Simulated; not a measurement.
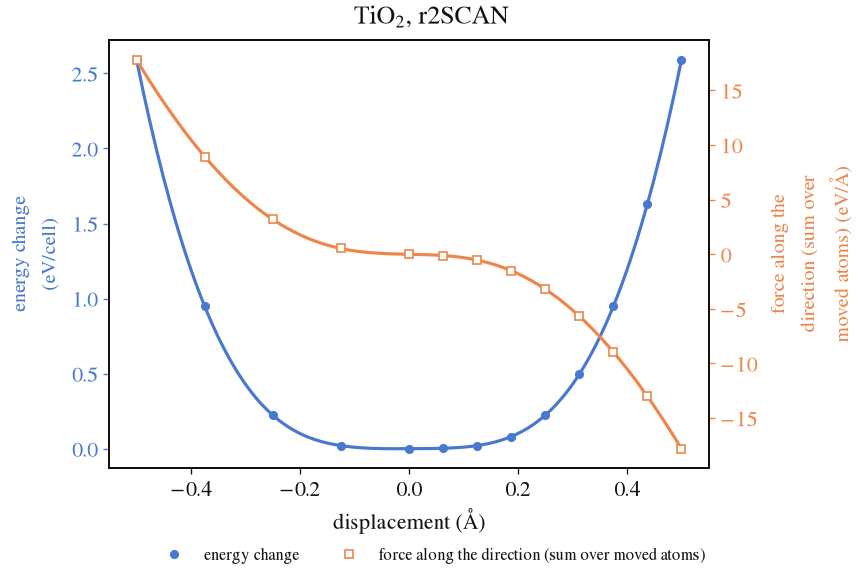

Method: all atoms of one element of a crystal moved along a line, all else fixed, by plane-wave density functional theory with PAW datasets, free energies less that of the undisturbed cell; scalar-relativistic. Level: r2SCAN, no spin polarisation.

wave cutoff 500 eV; k mesh 6×6×10; occupations Gaussian; smearing width 0.05 eV; k shift (0, 0, 0) (mesh steps); start relaxed; moved element Ti; direction (0, 0, 1) (Cartesian unit vector).

The given structure:
```
CELL_PARAMETERS angstrom
4.59675 0.00000 0.00000
0.00000 4.59675 0.00000
0.00000 0.00000 2.95367
ATOMIC_POSITIONS crystal
Ti 0.00000 0.00000 0.00000
Ti 0.50000 0.50000 0.50000
O 0.30461 0.30461 0.00000
O 0.19539 0.80461 0.50000
O 0.69539 0.69539 0.00000
O 0.80461 0.19539 0.50000
```

Figure. Energy change and force along the direction (sum over moved atoms) against displacement for TiO₂, space group P4_2/mnm (No. 136).

The points at displacement −0.375, −0.125, 0.25 and 0.5 follow from computed ones by symmetry.

The energy rises on both sides of the starting structure, which is therefore the lowest of these points. The energy change is 2.59 eV/cell at displacement −0.5000 Å and 2.59 eV/cell at 0.5000 Å; the lowest computed point is at displacement 0.0000 Å (0.00 eV/cell). The force along the direction (sum over moved atoms) falls from 17.8 eV/Å at displacement −0.5000 Å to −17.8 eV/Å at 0.5000 Å, and changes sign near 0.00 Å.

Cost: 9 of the runs behind this (r2SCAN single point; inputs of 6 atoms) needed 28 to 54 s of wall time each (median 40 s), on one thread of Intel Xeon at 2.5 GHz (Skylake/Cascade Lake). Launch command: `dft run input.yaml --threads 1 --pin off --max-ram 2560MiB --backend cpu --events-out ev --progress --plain --runs-dir out`. The hosts were shared with other jobs. The program was a development build.
